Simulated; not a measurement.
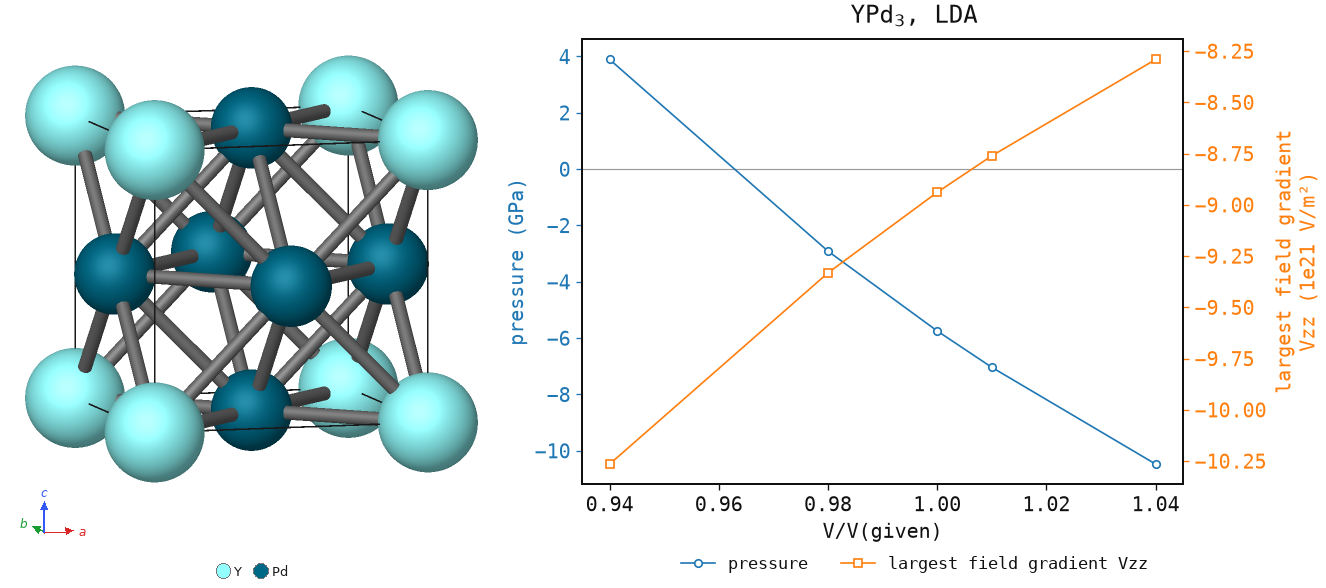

The picture above shows the pressure and largest field gradient Vzz against V/V(given) for YPd₃, space group Pm-3m (No. 221). The conventional cell is drawn beside the plot.

Starting cell:
```yaml
crystal:
  lattice:
    - [4.06800, 0.00000, 0.00000]
    - [0.00000, 4.06800, 0.00000]
    - [0.00000, 0.00000, 4.06800]
  atoms:
    - { symbol: Y, position: [0.00000, 0.00000, 0.00000] }
    - { symbol: Pd, position: [0.00000, 0.50000, 0.50000] }
    - { symbol: Pd, position: [0.50000, 0.00000, 0.50000] }
    - { symbol: Pd, position: [0.50000, 0.50000, 0.00000] }
```

Computed with an electronic-structure code: periodic Kohn-Sham DFT of a crystal at fixed atoms, scaled to the stated factor times the given cell; pressure positive in compression. Level: LDA.

method frozen-core PAW; relativity scalar; k mesh 8×8×8; occupations Fermi–Dirac; smearing width 0.05 eV; wave cutoff 420 eV; PAW set soft_2.

V(given) is 16.83 Å³/atom.

**How does the pressure vary with V/V(given)?**

It falls from 3.9 GPa at V/V(given) 0.94 to −10.5 GPa at 1.04, and changes sign near 0.96.

**Read off the course of the largest field gradient Vzz.**

It rises from −10.265 1e21 V/m² at V/V(given) 0.94 to −8.291 1e21 V/m² at 1.04.

**What does the calculation give for the volume at zero pressure from a fit of the pressures?**

16.2 Å³/atom.

**What does the calculation give for the bulk modulus from that fit?**

161 GPa.

Keep in mind: PAW files made with PBE; field gradient without spin-orbit coupling on heavy atoms; no gap: field gradients move with the k mesh.

Run times: 5 timed runs behind this (inputs of 4 atoms) took 6.1 to 24 s of wall time each (median 6.3 s), on one thread of Arm Neoverse V1. Launch command: `dft run input.yaml --threads 1 --pin off --max-ram 4096MiB --backend cpu --events-out ev --progress --plain --runs-dir out`. The hosts were shared with other jobs. The program was a development build.
